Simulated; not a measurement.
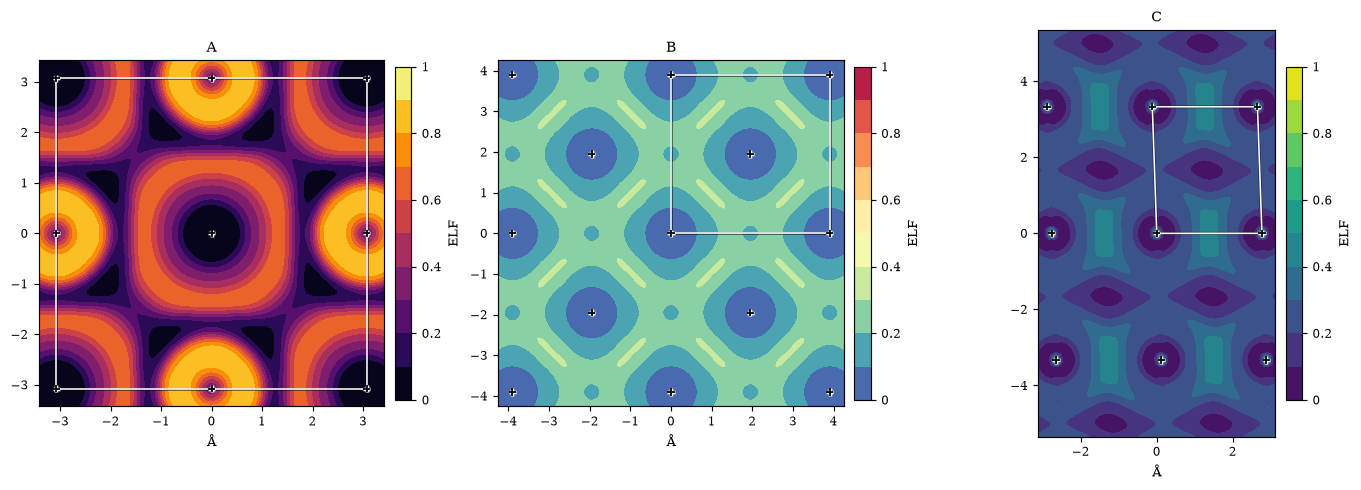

The electron localisation function of 3 systems, each on a plane through atoms (crosses mark nuclei in the plane).

The calculation used Kohn-Sham DFT of a periodic cell, r2SCAN, built-in PAW.

System 1: Ga, the (010) plane of the conventional cell. Space group C2/c.

```xyz
4
Lattice="2.7660 0.0000 0.0000 0.0000 8.0530 0.0000 -0.1174 0.0000 3.3299" Properties=species:S:1:pos:R:3 pbc="T T T"
Ga   -0.0881    6.9981    2.4974
Ga    1.2949    2.9716    2.4974
Ga   -0.0294    1.0549    0.8325
Ga    1.3536    5.0814    0.8325
```

System 2: YSb, the (010) plane of the conventional cell. Space group Fm-3m.

```yaml
crystal:
  lattice:
    - [6.14846, 0.00000, 0.00000]
    - [0.00000, 6.14846, 0.00000]
    - [0.00000, 0.00000, 6.14846]
  atoms:
    - { symbol: Sb, position: [0.00000, 0.00000, 0.00000] }
    - { symbol: Sb, position: [0.50000, 0.50000, 0.00000] }
    - { symbol: Sb, position: [0.50000, 0.00000, 0.50000] }
    - { symbol: Sb, position: [0.00000, 0.50000, 0.50000] }
    - { symbol: Y, position: [0.50000, 0.00000, 0.00000] }
    - { symbol: Y, position: [0.00000, 0.50000, 0.00000] }
    - { symbol: Y, position: [0.00000, 0.00000, 0.50000] }
    - { symbol: Y, position: [0.50000, 0.50000, 0.50000] }
```

System 3: Zn, the (010) plane of the conventional cell. Space group Fm-3m; a cell that goes back to a database of computed crystals (as listed there, or changed since), not necessarily the ambient phase; computed pressure about −3 GPa in this cell.

Which map belongs to which system?

Answer. Panel A is system 2, YSb: the plane holds Sb and Y. Y–Sb (3.07 Å): the ELF peaks at about 0.65 in the valence shell of Sb, 1.3 Å from its nucleus, and drops to about 0.20 between the two atoms. Panel B is system 3, Zn: the plane holds Zn. Zn–Zn (2.76 Å): the ELF is about 0.30 at the midpoint. Panel C is system 1, Ga: the plane holds Ga. Ga–Ga (2.77 Å): the ELF is about 0.50 at the midpoint.

Time and hardware: 3 timed runs behind this (r2SCAN single point) took 2.7 to 13 s of wall time each, on 2 threads of Arm Neoverse N1 or Arm Neoverse V1. Launch command: `dft run input.yaml --threads 2 --pin off --max-ram 5632MiB --backend cpu --events-out ev --progress --plain --runs-dir out`. The hosts were shared, so the times are rough. The program was a development build.
